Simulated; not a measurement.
System: CoO, space group R-3m (No. 166), 2 atoms in the primitive cell.

```cif
data_structure
_symmetry_space_group_name_H-M 'P 1'
_symmetry_Int_Tables_number 1
_cell_length_a 2.9959
_cell_length_b 2.9959
_cell_length_c 2.9959
_cell_angle_alpha 60.333
_cell_angle_beta 60.333
_cell_angle_gamma 60.333
_cell_volume 19.16
loop_
_atom_site_label
_atom_site_type_symbol
_atom_site_fract_x
_atom_site_fract_y
_atom_site_fract_z
_atom_site_occupancy
Co1 Co 0.00000 0.00000 0.00000 1
O1 O 0.50000 0.50000 0.50000 1
```

PBEsol, all-electron LAPW, collinear spin, ferromagnetic start, no spin-orbit coupling, 11×11×11 k mesh, Fermi-Dirac smearing of 0.05 eV.

What does the calculation give for the electronic structure? The path is Γ–L–B1.

A metal: bands cross the Fermi level along this path. Bands cross the Fermi level on every line of the path. At B1 the nearest levels lie 0.39 eV below and 0.16 eV above the Fermi level.

The run ends ferromagnetic, with 2.94 μB a cell. A cell with one magnetic atom can't hold antiferromagnetic order, which such compounds often take. Semilocal functionals often make such compounds metallic where correlation or magnetic order opens a gap, which also shifts bond lengths. The cell is at −9 GPa in this functional. The cell is a database's computed one. Bands are joined in order of energy, so crossings between the computed points show as kinks or gaps. In reduced coordinates of the cell that was run, L is (0.5, 0, 0) and B1 is (0.5, 0.251, −0.251).

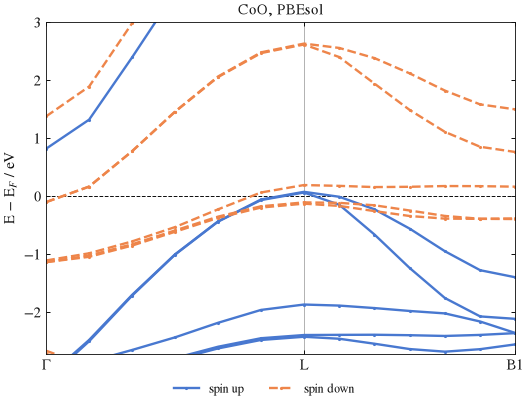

Band structure. Energies are counted from the Fermi level.

Run time: the PBEsol band structure behind this (2 atoms in its input) needed 34 s on 2 threads of Arm Neoverse V1, with a peak memory of 0.66 GiB. Launch command: `dft run input.yaml --threads 2 --pin off --max-ram 6144MiB --backend cpu --events-out ev --progress --plain --runs-dir out`. The host was shared, and the program was a development build.
